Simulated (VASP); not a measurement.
## Energy of YbS along an even scaling of the cell

System: YbS (Fm-3m, 2 atoms in the cell).
Method: Kohn-Sham DFT of a periodic cell, PBE, VASP PAW PBE potentials, recommended, spin-polarised (VASP 6.6.1).

The 7 runs differ only in the geometry, by an even scaling of the cell at fixed fractional positions. The structure derives from an entry of the Crystallography Open Database.

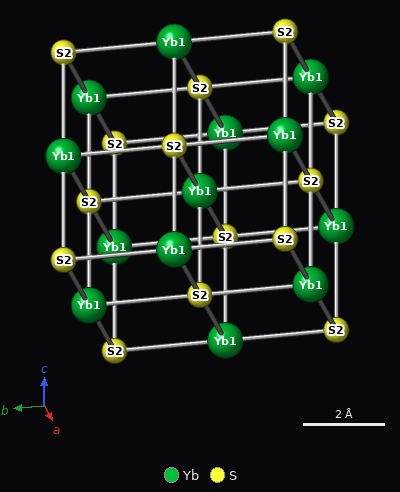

Figure 1. The structure of run 4 (ball-and-stick view of the cell 4 times as large as that of the calculation, set on its symmetry axes, seen at an oblique angle; atoms are numbered from 1 in the order of the input).

### INCAR of run 4
```
PREC = Accurate
ENCUT = 520
EDIFF = 1E-7
ISMEAR = -1
SIGMA = 0.05
LREAL = F
LASPH = T
NELM = 120
ALGO = Normal
ISIF = 2
LWAVE = F
LCHARG = T
ISPIN = 2
MAGMOM = 1 0
LORBIT = 11
LMAXMIX = 6
GGA = PE
LELF = T
LVHAR = T
NBANDS = 26
```

### KPOINTS of run 4
```
regular mesh
0
Gamma
  8 8 8
```

### POSCAR of run 4
```
YbS
1.0
    0.0000000000      2.8385000000      2.8385000000
    2.8385000000      0.0000000000      2.8385000000
    2.8385000000      2.8385000000      0.0000000000
Yb S
1 1
Direct
    0.5000000000      0.5000000000      0.5000000000
    0.0000000000      0.0000000000      0.0000000000
```

Command:
```bash
cat potpaw_PBE.64/Yb/POTCAR potpaw_PBE.64/S/POTCAR > POTCAR
mpirun -np 1 vasp_std > vasp.out
```

Run 3 has the same physical settings and fractional positions; its lattice vectors (Å) are:
```
   0.000000    2.819449    2.819449
   2.819449    0.000000    2.819449
   2.819449    2.819449    0.000000
```

### Results, with one run withheld

```csv
run,volume per atom (Å³),"free energy per atom, from the lowest run given (meV)",pressure (GPa)
1,21.498,0.00,1.23
2,21.955,0.43,−0.89
3,22.413,?,?
4,22.870,11.55,−2.31
5,23.327,21.50,−4.09
6,23.785,33.94,−5.29
7,24.242,48.64,−5.68
```

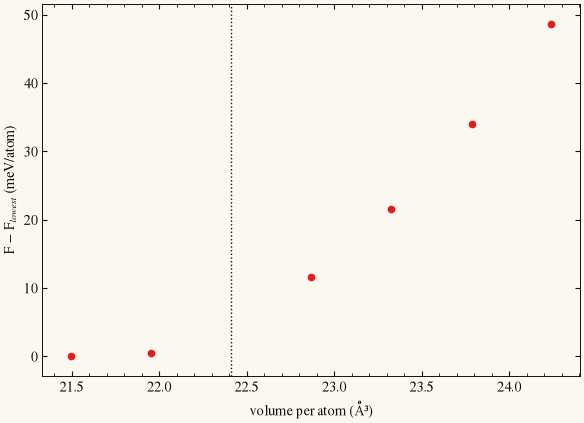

Figure 2. Free energy per atom of the runs given; the dotted line marks run 3.

Estimate the energy of run 3 from the others.

A cubic polynomial in V^(−2/3) (the Birch–Murnaghan form), fitted to the 6 runs given, misses them by at most 0.02 meV per atom. With x = V^(−2/3) − 0.12396 Å⁻², it reads F = 12.365 − 5368.3 x + 5.6486e+05 x² + 1.0529e+06 x³ (meV per atom). At run 3 it gives 4.42 meV per atom, and the run itself gives 4.41. The slope of the fit gives a pressure −dF/dV of −1.97 GPa there, and the run prints −2.08 GPa. The two needn't agree exactly: the fit is approximate, and the printed stress carries an error of its own. The fit has its minimum at 21.671 Å³ per atom, where V d²F/dV² gives 63 GPa: the bulk modulus at this level, since symmetry fixes the shape and the positions.

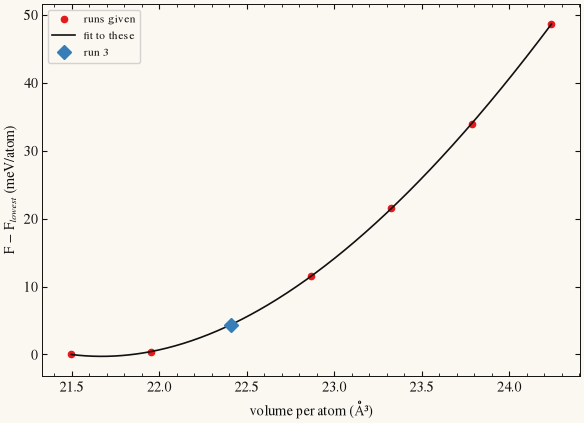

Figure 3. The fit and the withheld run.

### OSZICAR and lines of OUTCAR (run 3)
```
N       E                     dE             d eps       ncg     rms          rms(c)
DAV:   1     0.174998901636E+03    0.17500E+03   -0.96069E+03  4398   0.698E+03
DAV:   2     0.152419245226E+02   -0.15976E+03   -0.14698E+03  4048   0.737E+02
DAV:   3    -0.741967556194E+01   -0.22662E+02   -0.22143E+02  4074   0.125E+02
DAV:   4    -0.117428161763E+02   -0.43231E+01   -0.42850E+01  5742   0.393E+01
DAV:   5    -0.120775845431E+02   -0.33477E+00   -0.33219E+00  5088   0.121E+01    0.229E+01
DAV:   6    -0.121816444067E+02   -0.10406E+00   -0.41725E+00  4896   0.327E+01    0.230E+01
DAV:   7    -0.120071324075E+02    0.17451E+00   -0.52781E+00  4182   0.452E+01    0.142E+01
DAV:   8    -0.119385535395E+02    0.68579E-01   -0.17751E+00  4720   0.267E+01    0.746E+00
DAV:   9    -0.119143969607E+02    0.24157E-01   -0.17232E-01  4776   0.667E+00    0.349E+00
DAV:  10    -0.119169144850E+02   -0.25175E-02   -0.12426E-02  5352   0.931E-01    0.452E+00
DAV:  11    -0.119130477750E+02    0.38667E-02   -0.59196E-03  5112   0.142E+00    0.432E+00
DAV:  12    -0.119108997684E+02    0.21480E-02   -0.48245E-03  4632   0.119E+00    0.147E+00
DAV:  13    -0.119106372831E+02    0.26249E-03   -0.36876E-03  4810   0.109E+00    0.593E-01
DAV:  14    -0.119106705678E+02   -0.33285E-04   -0.16114E-03  5184   0.729E-01    0.522E-01
DAV:  15    -0.119107473318E+02   -0.76764E-04   -0.15107E-04  5328   0.132E-01    0.403E-01
DAV:  16    -0.119107934572E+02   -0.46125E-04   -0.99001E-05  5152   0.190E-01    0.178E-01
DAV:  17    -0.119107881584E+02    0.52988E-05   -0.12350E-04  4878   0.185E-01    0.174E-01
DAV:  18    -0.119107935348E+02   -0.53764E-05   -0.76901E-06  4492   0.285E-02    0.137E-01
DAV:  19    -0.119107961874E+02   -0.26526E-05   -0.22147E-06  5136   0.217E-02    0.106E-01
DAV:  20    -0.119107996589E+02   -0.34715E-05   -0.13887E-05  4800   0.665E-02    0.187E-02
DAV:  21    -0.119107997322E+02   -0.73239E-07   -0.11754E-06  4448   0.139E-02    0.161E-02
DAV:  22    -0.119107997374E+02   -0.51887E-08   -0.58834E-08  2520   0.288E-03
   1 F= -.11910800E+02 E0= -.11904401E+02  d E =-.127974E-01  mag=     0.0002
[... from OUTCAR:]
  free energy    TOTEN  =       -11.91079974 eV
  energy without entropy =      -11.89800239  energy(sigma->0) =      -11.90440106
 E-fermi :   4.6190     XC(G=0): -10.4305     alpha+bet :-10.2517
  free  energy   TOTEN  =       -11.9107997374 eV
  energy  without entropy=      -11.8980023865  energy(sigma->0) =      -11.90440106
```

Wall time of the runs with 2 atoms in the input: PBE single point, 2.5 min; PBE equation of state (6 runs), 1.9 to 3.6 min each. They ran on one MPI rank of Intel Xeon Platinum 8488C (Sapphire Rapids). Each time covers all that its run computed. The hosts were shared with other jobs, which can slow a run.
